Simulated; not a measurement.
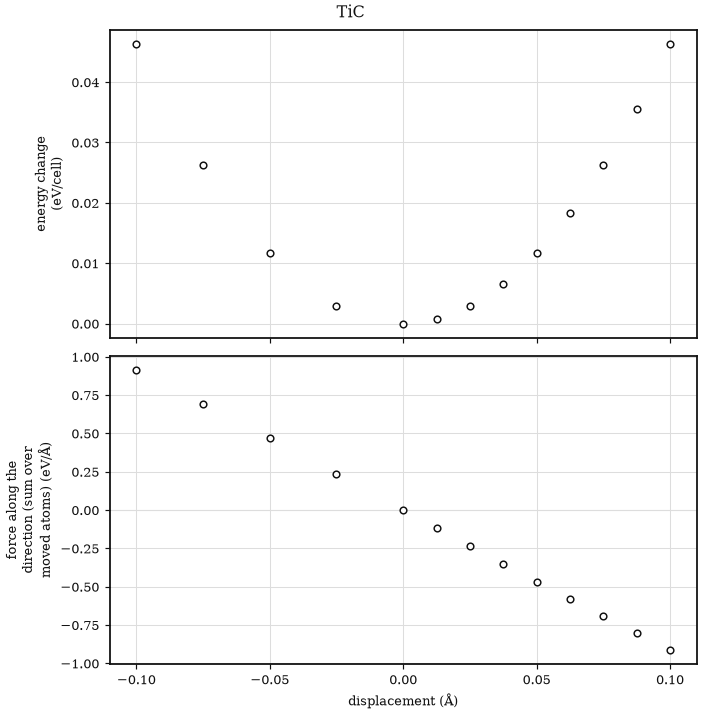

The figure shows the energy change and force along the direction (sum over moved atoms) against displacement for TiC, space group Fm-3m (No. 225).

The given structure:
```
CELL_PARAMETERS angstrom
0.00000 2.16400 2.16400
2.16400 0.00000 2.16400
2.16400 2.16400 0.00000
ATOMIC_POSITIONS crystal
Ti 0.00000 0.00000 0.00000
C 0.50000 0.50000 0.50000
```

Computed with an electronic-structure code: all atoms of one element of a crystal moved along a line, all else fixed, by plane-wave density functional theory with PAW datasets, free energies less that of the undisturbed cell; scalar-relativistic. Level: PBEsol, no spin polarisation.

- wave cutoff: 420 eV
- k mesh: 18×18×18
- occupations: Gaussian
- smearing width: 0.15 eV
- k shift: (0, 0, 0) (mesh steps)
- start: as given
- moved element: C
- direction: (0, 1, 0) (Cartesian unit vector)

The points at displacement −0.075, −0.025, 0.05 and 0.1 follow from computed ones by symmetry.

Q: Is the starting structure at a minimum along this coordinate?

A: Yes: the energy rises on both sides of the starting structure, which is therefore a minimum along this path.

Q: How does the force along the direction (sum over moved atoms) vary with displacement?

A: It falls from 0.91 eV/Å at displacement −0.1000 Å to −0.91 eV/Å at 0.1000 Å, and changes sign near 0.000 Å.

Keep in mind: reference crystal is not relaxed.

The computed values:

```
displacement (Å)  energy change (eV/cell)  force along the direction (sum over moved atoms) (eV/Å)
         -0.1000                   0.0463                                                     0.91
         -0.0750                   0.0262                                                     0.69
         -0.0500                   0.0117                                                     0.47
         -0.0250                   0.0029                                                     0.23
          0.0000                   0.0000                                                     0.00
          0.0125                   0.0007                                                    -0.12
          0.0250                   0.0029                                                    -0.23
          0.0375                   0.0066                                                    -0.35
          0.0500                   0.0117                                                    -0.47
          0.0625                   0.0183                                                    -0.58
          0.0750                   0.0262                                                    -0.69
          0.0875                   0.0356                                                    -0.80
          0.1000                   0.0463                                                    -0.91
```

Run times: 9 of the runs behind this (PBEsol single point; inputs of 2 atoms) took 4.8 to 32 s of wall time each (median 21 s), on one thread of Arm Neoverse V1 or Intel Xeon at 2.5 GHz (Skylake/Cascade Lake). Launch command: `dft run input.yaml --threads 1 --pin off --max-ram 2560MiB --backend cpu --events-out ev --progress --plain --runs-dir out`. The hosts were shared, and the program was a development build.
